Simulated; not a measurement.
Rb

Space group I4/mmm. This isn't the usual form at ambient conditions. The cell comes from a database of computed structures, not from a measurement.

Input file:

```
crystal:
  lattice:
    - [-2.9545118615, 2.9545118615, 2.7308451955]
    - [2.9545118615, -2.9545118615, 2.7308451955]
    - [2.9545118615, 2.9545118615, -2.7308451955]
  atoms:
    - { symbol: Rb, position: [0.0, 0.0, 0.0] }
basis:
  ecutwfc: 500
  fft_grid_basis: typed
kpoints:
  mp_grid: { grid: [8, 8, 8] }
hamiltonian:
  xc: r2scan
  pseudopotentials: { kind: paw }
scf:
  occupations: { method: gaussian, width: 0.05 }
output:
  forces: true
  stress: true
  eigenvalues: true
  bader: true
  write_density: true
  volumetric_format: npy
  elf: true
```

Launched as:

```sh
dft run input.yaml --threads 1 --pin off --max-ram 2560MiB --backend cpu --events-out ev --progress --plain --runs-dir out
```

The picture shows the conventional cell (a = 5.91 Å, b = 5.91 Å, c = 5.46 Å, α = 90.00°, β = 90.00°, γ = 90.00°).

Computed with DFT r2SCAN, scalar-relativistic, plane waves, PAW.

> How does the converged density differ from a superposition of free atoms?

Over the whole cell, outside the masked cores, the largest gain, 0.003 e/Å³, lies 3.1 Å from a rubidium nucleus, and the largest loss, 0.004 e/Å³, lies 1.5 Å from a rubidium nucleus. In all about 0.11 e an atom is rearranged against the free atoms.

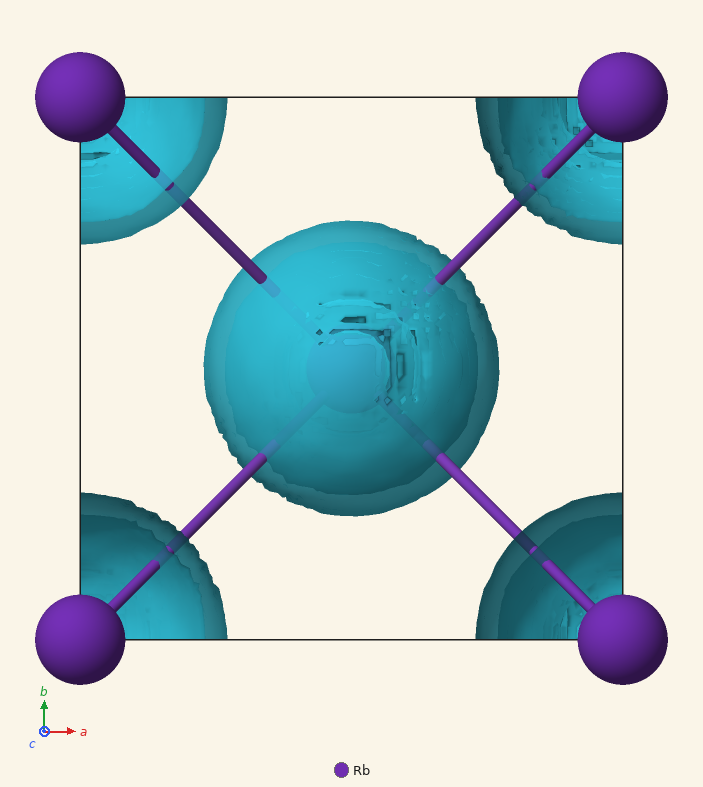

Computed deformation density: cyan surfaces at −0.004, none at +0.004 e/Å³, in the conventional cell seen along the c axis (the regions close to the nuclei are left out).

Cores are masked to 1.0 Å (Rb).

The plotted fields are those of the smooth pseudo-waves, so they aren't physical inside the PAW spheres.

Cost of the run: 24 s on 1 thread of Arm Neoverse N1, with other jobs on the host, peak memory 0.61 GiB.
